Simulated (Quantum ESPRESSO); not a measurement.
## CrB: 7 runs along one coordinate

System: CrB (4 atoms in the cell).
Method: Kohn-Sham DFT of a periodic cell, PBEsol, GBRV 1.5 PBEsol, spin-polarised (Quantum ESPRESSO 7.5).

The 7 runs differ only in the geometry, by an even scaling of the cell at fixed fractional positions. The structure derives from an entry of the Crystallography Open Database.

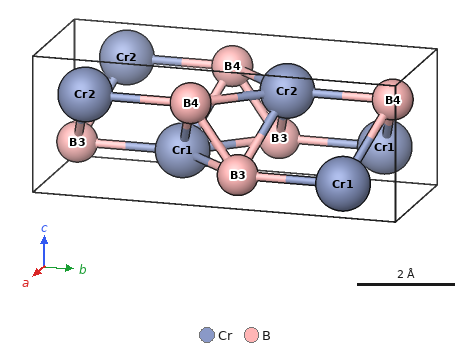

Figure 1. The structure of run 4 (ball-and-stick view of the cell 2 times as large as that of the calculation, set on its symmetry axes, seen slightly off an axis; atoms are numbered from 1 in the order of the input). An atom can appear more than once, as a periodic image.

### Input file of run 4
```
&CONTROL
  calculation = 'scf'
  prefix = 'pwscf'
  outdir = './tmp'
  pseudo_dir = './pseudo'
  tprnfor = .true.
  tstress = .true.
  disk_io = 'low'
/
&SYSTEM
  ibrav = 0
  celldm(1) = 8
  nat = 4
  ntyp = 2
  ecutwfc = 45
  ecutrho = 360
  nbnd = 28
  occupations = 'smearing'
  smearing = 'fd'
  degauss = 0.00367493
  nspin = 2
  starting_magnetization(1) = 0.2143
  starting_magnetization(2) = 0
/
&ELECTRONS
  conv_thr = 8d-10
  electron_maxstep = 120
  mixing_beta = 0.3
/
ATOMIC_SPECIES
Cr    51.9961 cr_pbesol_v1.5.uspp.F.UPF
B     10.8100 b_pbesol_v1.4.uspp.F.UPF
CELL_PARAMETERS alat
  0.3506623040009  -0.9280917429568   0.0000000000000
  0.3506623040009   0.9280917429568   0.0000000000000
  0.0000000000000   0.0000000000000   0.6925846246753
ATOMIC_POSITIONS crystal
Cr     0.1445000000    0.8555000000    0.2500000000
Cr     0.8555000000    0.1445000000    0.7500000000
B      0.4350000000    0.5650000000    0.2500000000
B      0.5650000000    0.4350000000    0.7500000000
K_POINTS automatic
10 10 9 0 0 0
```

### File pp_density.in of run 4
```
&INPUTPP
  prefix = 'pwscf'
  outdir = './tmp'
  filplot = 'density.dat'
  plot_num = 0
/
&PLOT
  nfile = 1
  filepp(1) = 'density.dat'
  iflag = 3
  output_format = 6
  fileout = 'density.cube'
/
```

### File pp_potential.in of run 4
```
&INPUTPP
  prefix = 'pwscf'
  outdir = './tmp'
  filplot = 'potential.dat'
  plot_num = 11
/
&PLOT
  nfile = 1
  filepp(1) = 'potential.dat'
  iflag = 3
  output_format = 6
  fileout = 'potential.cube'
/
```

### File pp_spin.in of run 4
```
&INPUTPP
  prefix = 'pwscf'
  outdir = './tmp'
  filplot = 'spin.dat'
  plot_num = 6
/
&PLOT
  nfile = 1
  filepp(1) = 'spin.dat'
  iflag = 3
  output_format = 6
  fileout = 'spin.cube'
/
```

Command:
```bash
OMP_NUM_THREADS=1 mpirun -n 2 pw.x -nk 2 -in pw.in > pw.out
OMP_NUM_THREADS=1 mpirun -n 1 pp.x -in pp_density.in > pp_density.out
OMP_NUM_THREADS=1 mpirun -n 1 pp.x -in pp_potential.in > pp_potential.out
OMP_NUM_THREADS=1 mpirun -n 1 pp.x -in pp_spin.in > pp_spin.out
```

Lattice vectors (Å) and fractional positions of run 4:
```
   1.484500   -3.929000    0.000000
   1.484500    3.929000    0.000000
   0.000000    0.000000    2.932000
Cr  0.144500  0.855500  0.250000
Cr  0.855500  0.144500  0.750000
B   0.435000  0.565000  0.250000
B   0.565000  0.435000  0.750000
```

Run 6 has the same physical settings and fractional positions; its lattice vectors (Å) are:
```
   1.504035   -3.980703    0.000000
   1.504035    3.980703    0.000000
   0.000000    0.000000    2.970583
```

### Results, with one run withheld

```tsv
run	volume per atom (Å³)	free energy per atom, from the lowest run given (meV)	pressure (GPa)
1	8.038	1.29	4.57
2	8.209	0.00	−2.33
3	8.380	5.73	−8.56
4	8.551	17.77	−14.18
5	8.722	35.47	−19.18
6	8.893	?	?
7	9.064	85.66	−27.78
```

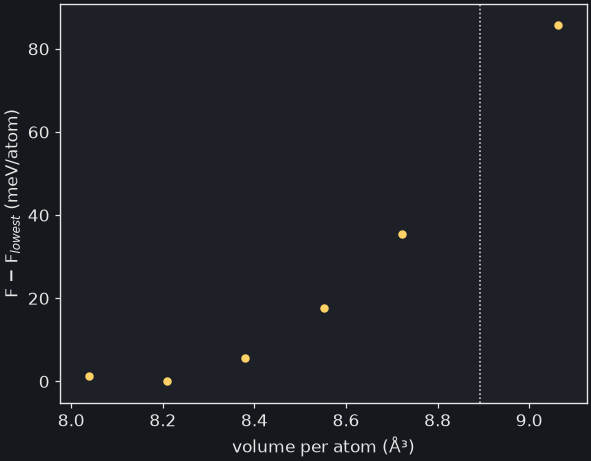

Figure 2. Free energy per atom of the runs given; the dotted line marks run 6.

Estimate the energy of run 6 from the others.

A cubic polynomial in V^(−2/3) (the Birch–Murnaghan form), fitted to the 6 runs given, misses them by under 0.01 meV per atom. With x = V^(−2/3) − 0.24042 Å⁻², it reads F = 12.26 − 3920.5 x + 3.0341e+05 x² + 68199 x³ (meV per atom). At run 6 it gives 58.27 meV per atom, and the run itself gives 58.27. The slope of the fit gives a pressure −dF/dV of −23.59 GPa there, and the run prints −23.70 GPa. The two needn't agree exactly: the fit is approximate, and the printed stress carries an error of its own. The fit has its minimum at 8.153 Å³ per atom, where V d²F/dV² gives 324 GPa. Cell shape and fractional positions are held, so this is the stiffness under even scaling; the relaxed bulk modulus wasn't computed.

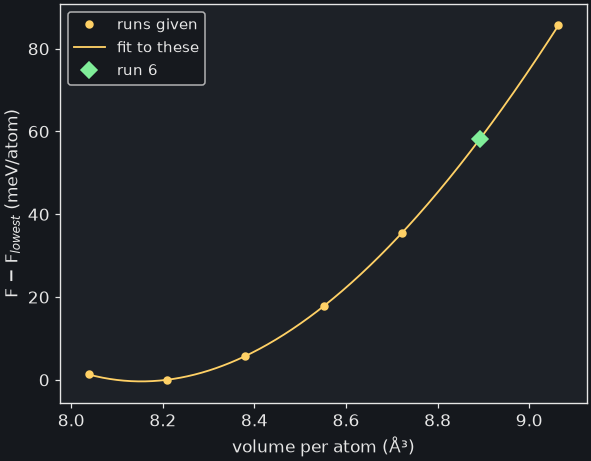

Figure 3. The fit and the withheld run.

### Some lines of the output (run 6)
```
[...]
     total energy              =    -363.64875566 Ry
     total energy              =    -363.64820637 Ry
     total energy              =    -363.64815996 Ry
     total energy              =    -363.64862227 Ry
     total energy              =    -363.64862099 Ry
     total energy              =    -363.64863848 Ry
     total energy              =    -363.64863874 Ry
     total energy              =    -363.64863882 Ry
     total energy              =    -363.64863884 Ry
     the Fermi energy is    16.8637 ev
!    total energy              =    -363.64863884 Ry
     The total energy is F=E-TS. E is the sum of the following terms:
     Computing stress (Cartesian axis) and pressure
          total   stress  (Ry/bohr**3)                   (kbar)     P=     -237.02
```

Notes on the run: negative rho.

Timing: 7 timed runs behind this (PBEsol single point; inputs of 4 atoms) took 2 to 3.3 min of wall time each (median 2.2 min), on 2 MPI ranks of Arm Neoverse V2. The hosts were shared with other jobs.
